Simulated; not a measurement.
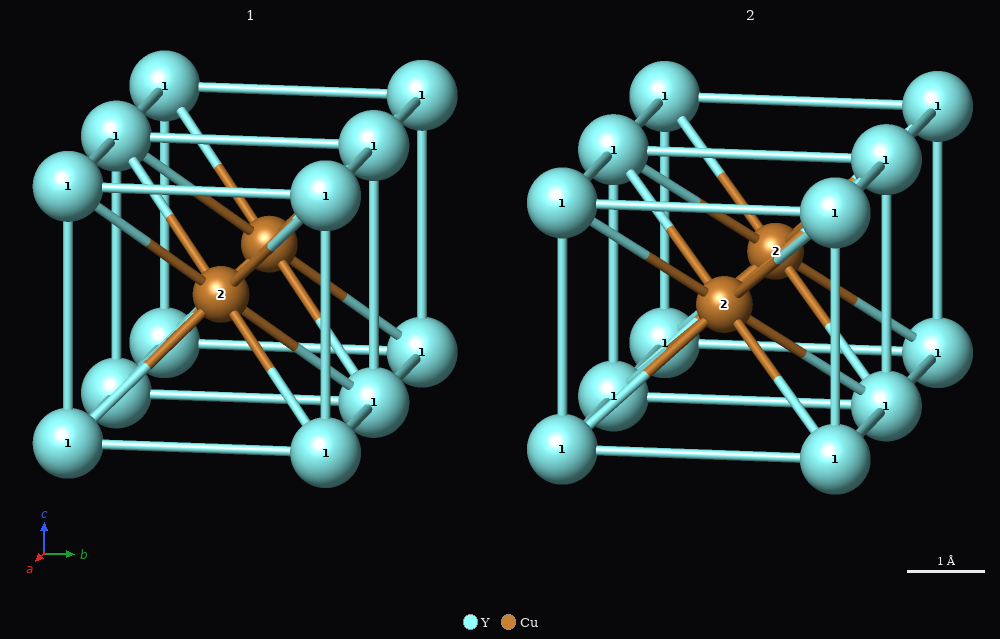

Two geometries of solid YCu (set up in Pm-3m): one is the relaxed structure, the other was perturbed away from it. A ball-and-stick model of the cell of the calculation, repeated 2 × 1 × 1 with one cell outlined, seen slightly off an axis.

Level of theory: DFT PBEsol, scalar-relativistic, plane waves, PAW. Settings: plane-wave cutoff 420 eV; k-point mesh 12 × 12 × 12; occupations gaussian; smearing width 0.1 eV; no spin polarisation.

> Which one is perturbed?

Structure 2 is the perturbed one. Biaxial strain in the a–b plane, +6.0 %, is applied. The c axis and the atoms are relaxed. Energy change: +59.9 meV per atom. The pressure goes from 0.0 to −5.0 GPa. The principal stresses (compression positive) are 0.0 GPa along c and −7.4 GPa across it. The volume changes by +7.7 %, with a = b 3.424 → 3.630 Å (+6.0 %), c 3.424 → 3.284 Å (−4.1 %). No atom moves by more than 0.005 Å relative to the cell. Near-neighbour distances before and after: Y–Y 3.424 → 3.284 to 3.630 Å, Cu–Y 2.966 → 3.047 Å. The space group (tolerance 0.01 Å) goes from Pm-3m (No. 221) to P4/mmm (No. 123).

Wall times with 2 atoms in the input, where recorded: PBEsol single point, 2.7 s; PBEsol cell relaxation, 33 s. They ran on one thread (processor not recorded). The times give a sense of scale, and aren't a controlled comparison. The program was a development build.
